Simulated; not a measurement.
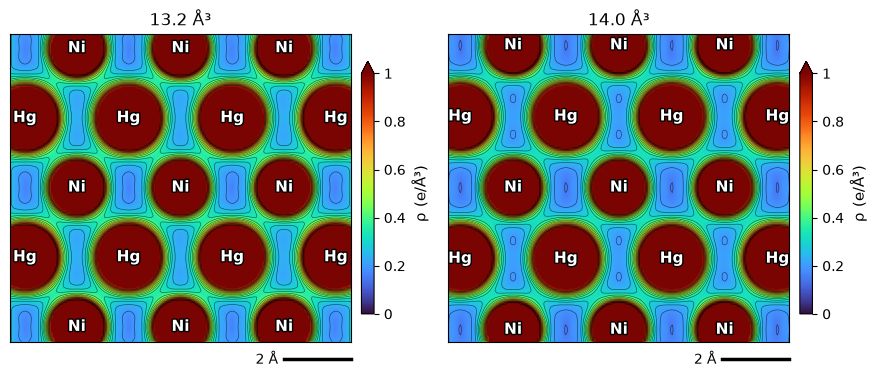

NiHg. The valence electron density of cells scaled evenly to different volumes (given per atom above each panel), on the (11̄0) plane of each (indices in the axes of the cell below), at one length scale and on one colour scale.

The program warned that a starting moment wasn't kept; spin-polarised, but the moments vanished.

Theory: DFT, PBE, PAW with the program's default frozen-core files, scalar-relativistic.

The density is the valence pseudo-density of a PAW calculation; it isn't the true density close to the nuclei.

The largest cell:

```cif
data_structure
_symmetry_space_group_name_H-M 'P 1'
_symmetry_Int_Tables_number 1
_cell_length_a 2.9850
_cell_length_b 2.9850
_cell_length_c 3.1400
_cell_angle_alpha 90.000
_cell_angle_beta 90.000
_cell_angle_gamma 90.000
_cell_volume 27.98
loop_
_atom_site_label
_atom_site_type_symbol
_atom_site_fract_x
_atom_site_fract_y
_atom_site_fract_z
_atom_site_occupancy
Ni1 Ni 0.50000 0.50000 0.50000 1
Hg1 Hg 0.00000 0.00000 0.00000 1
```

| volume (Å³/atom) | Ni–Hg contact in the plane (Å) | ρ at its midpoint (e/Å³) | pressure (GPa) | 
| --- | --- | --- | --- |
| 13.16 | 2.577 | 0.379 | 33.4 | 
| 13.57 | 2.604 | ? | ? | 
| 13.99 | 2.631 | 0.343 | 18.2 | 

What values belong in the row with question marks?

Answer. Over the known rows ln ρ falls by 1.85 per Å of Ni–Hg distance (the line through the two), which gives 0.361 e/Å³ at 2.604 Å; the calculation gives 0.360 e/Å³. For the pressure, a straight line in volume between the neighbouring rows gives 25.9 GPa; the calculation gives 25.2, lower because pressure rises ever faster on compression.

Cost: 3 timed runs behind this (inputs of 2 atoms) took 12 to 24 s of wall time each, on one thread of Intel Xeon Platinum 8559C (Emerald Rapids). Launch command: `dft run input.yaml --threads 1 --pin off --max-ram 3072MiB --backend cpu --events-out ev --progress --plain --runs-dir out`. The hosts were shared, so the times are rough. The program was a development build.
